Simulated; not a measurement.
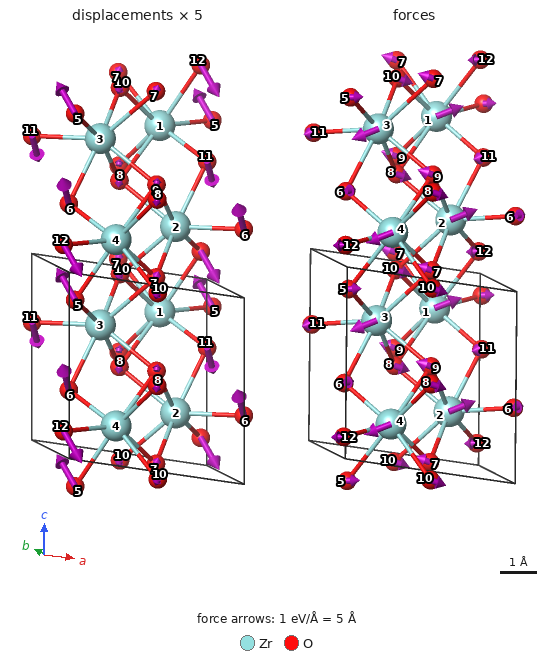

Left: solid ZrO$_{2}$ (built on the database structure type) at its r2SCAN-relaxed geometry, with purple arrows for the displacements applied to it (without the part that the change of the cell carries along). Right: the displaced structure with the computed forces. Style: ball-and-stick. Shown: the cell of the calculation, repeated 1 × 1 × 2 with one cell outlined, slightly off an axis.

All numbers below come from DFT, HSE06, plane waves, PAW. Set-up: plane-wave cutoff 420 eV; k-point mesh 4 × 4 × 4; occupations fixed; no spin polarisation.

### Describe the distortion and the response.

The cell is strained by +3.0 % roughly along c and −3.0 % across it (volume −3.0 %). The atoms and the free axis were relaxed with r2SCAN under that strain, and this is a single point on that geometry. Some distances before and after: O–Zr 2.054 → 2.009 Å, O–Zr 2.163 → 2.120 to 2.166 Å, O–Zr 2.262 → 2.259 to 2.295 Å, O–Zr 2.067 → 2.045 Å. The space group stays P2_1/c (No. 14). Energy change: +22.2 meV per atom. Pressure: −2.5 GPa before, 5.5 GPa after. The principal stresses (compression positive) are 10.8 GPa along a, 8.5 GPa along b, −2.9 GPa roughly along c. The largest forces, 0.17 eV/Å, act on Zr1, Zr2, Zr3 and Zr4; on Zr1 it points along [2 0 1]. The forces have little in common with the displacements (cosine −0.21). The band gap: 5.21 eV before, 5.58 eV after.

Of two timed runs behind this (HSE06 single point; inputs of 12 atoms), the shorter took 1.8 min of wall time and the longer 2 min, on one NVIDIA H100 GPU, with 2 threads of AMD EPYC 7R13 (Zen 3). The hosts were shared with other jobs. The program was a development build.
